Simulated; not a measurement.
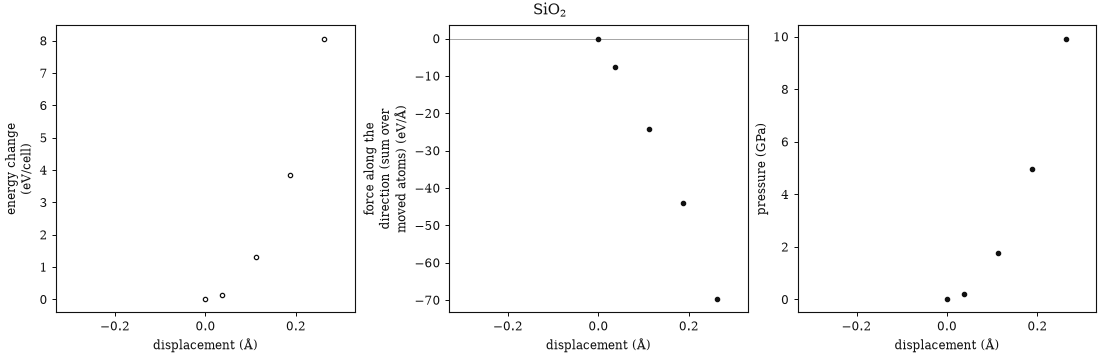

The plot gives the computed energy change, force along the direction (sum over moved atoms) and pressure against displacement for SiO₂, space group Cmcm (No. 63).

The given structure:
```yaml
crystal:
  lattice:
    - [3.76540, -8.12846, 0.00000]
    - [3.76540, 8.12846, 0.00000]
    - [0.00000, 0.00000, 5.25142]
  atoms:
    - { symbol: Si, position: [0.01028, 0.40261, 0.25000] }
    - { symbol: Si, position: [0.40261, 0.01028, 0.75000] }
    - { symbol: Si, position: [0.59739, 0.98972, 0.25000] }
    - { symbol: Si, position: [0.98972, 0.59739, 0.75000] }
    - { symbol: Si, position: [0.44302, 0.55698, 0.25000] }
    - { symbol: Si, position: [0.55698, 0.44302, 0.75000] }
    - { symbol: O, position: [0.00000, 0.50000, 0.50000] }
    - { symbol: O, position: [0.50000, 0.00000, 0.50000] }
    - { symbol: O, position: [0.50000, 0.00000, 0.00000] }
    - { symbol: O, position: [0.00000, 0.50000, 0.00000] }
    - { symbol: O, position: [0.20998, 0.43627, 0.25000] }
    - { symbol: O, position: [0.43627, 0.20998, 0.75000] }
    - { symbol: O, position: [0.56373, 0.79002, 0.25000] }
    - { symbol: O, position: [0.79002, 0.56373, 0.75000] }
    - { symbol: O, position: [0.83073, 0.16927, 0.25000] }
    - { symbol: O, position: [0.16927, 0.83073, 0.75000] }
    - { symbol: O, position: [0.50000, 0.50000, 0.00000] }
    - { symbol: O, position: [0.50000, 0.50000, 0.50000] }
```

Calculation: all atoms of one element of a crystal moved along a line, all else fixed, by plane-wave density functional theory with PAW datasets, free energies less that of the undisturbed cell, pressure positive in compression; scalar-relativistic. Level: PBEsol, no spin polarisation.

- wave cutoff: 420 eV
- k mesh: 4×4×4
- occupations: Gaussian
- smearing width: 0.05 eV
- k shift: (0, 0, 0) (mesh steps)
- start: relaxed
- moved element: O
- direction: (−0.2035, −0.5431, −0.8146) (Cartesian unit vector)

The points at displacement −0.225, −0.075, 0.15 and 0.3 follow from computed ones by symmetry.

The points at displacement −0.3000 Å, −0.2250 Å, −0.1500 Å, −0.0750 Å, 0.0750 Å, 0.1500 Å, 0.2250 Å and 0.3000 Å are left out of the plot. What values does the calculation give there?

| displacement (Å) | energy change (eV/cell) | force along the direction (sum over moved atoms) (eV/Å) | pressure (GPa) |
| --- | --- | --- | --- |
| −0.3000 | 11.0 | 86 | 13.1 |
| −0.2250 | 5.7 | 56 | 7.2 |
| −0.1500 | 2.4 | 33 | 3.1 |
| −0.0750 | 0.6 | 16 | 0.8 |
| 0.0750 | 0.6 | −16 | 0.8 |
| 0.1500 | 2.4 | −33 | 3.1 |
| 0.2250 | 5.7 | −56 | 7.2 |
| 0.3000 | 11.0 | −86 | 13.1 |

Time and hardware: 9 of the runs behind this (PBEsol single point; inputs of 18 atoms) took 7 to 24 s of wall time each (median 15 s), on 4 threads of Arm Neoverse V2. Launch command: `dft run input.yaml --threads 4 --pin off --max-ram 9216MiB --backend cpu --events-out ev --progress --plain --runs-dir out`. The hosts were shared, and the program was a development build.
